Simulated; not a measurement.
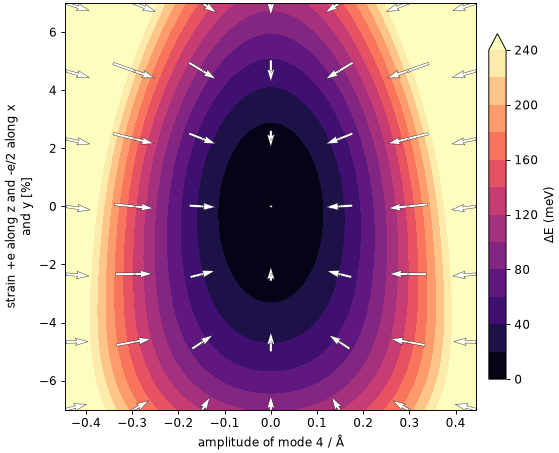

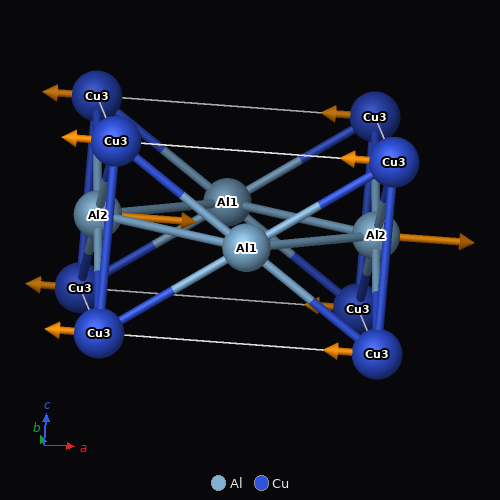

Energy landscape of Al2Cu (P4/mmm, No. 123; 3 atoms in the cell). 
- The energy is mapped over a normal mode and a strain (zone-centre modes of the 3-atom cell of this scan) (x along [1 0 0], y along [0 1 0], z along [0 0 1] of the conventional cell).
- First axis: amplitude of mode 4 (149 cm⁻¹), largest displacement in the unstrained cell. Second axis: strain +e along z and -e/2 along x and y.
- Nothing is relaxed (the pattern is fixed in fractional coordinates).
- The scan uses a 7 × 7 grid; 28 points were computed and 21 follow by symmetry.
- Points are written as (first, second).
- Energies are in meV per cell, from the lowest grid point.
- Level of theory: DFT PBEsol, scalar-relativistic, plane waves, PAW. Settings: cutoff 520 eV, k-mesh 10×10×14 in the order of the run's cell vectors, gaussian smearing 0.15 eV, no spin polarisation.

Drawn: filled contours, dots at the grid points, arrows along the force (downhill), their lengths compressed, one colour for all values above the top of the scale. Between grid points the surface is interpolated. The second picture is the structure at the lowest point

Question: Where are the wells?

Answer: The lowest grid point is at (0.000 Å, 0.00 %). No other kind of well shows on this grid. The highest grid point, (−0.445 Å, 7.00 %), lies 563 meV above the lowest.

The values on the grid:

```csv
"second ↓, first →",−0.445,−0.297,−0.148,0.000,0.148,0.297,0.445
7.00,563,301,154,107,154,301,563
4.67,468,227,93,51,93,227,468
2.33,395,173,51,13,51,173,395
0.00,348,145,34,0,34,145,348
−2.33,320,138,40,10,40,138,320
−4.67,310,148,64,39,64,148,310
−7.00,336,191,118,97,118,191,336
```

Each point was launched as `dft run input.yaml --threads 2 --pin off --max-ram 4096MiB --backend cpu --events-out ev --progress --plain --runs-dir out`. Time for the 28 points that were run: 14 min on 2 threads of Arm Neoverse N1, with other jobs on the host.

PAW datasets: the set soft_1.
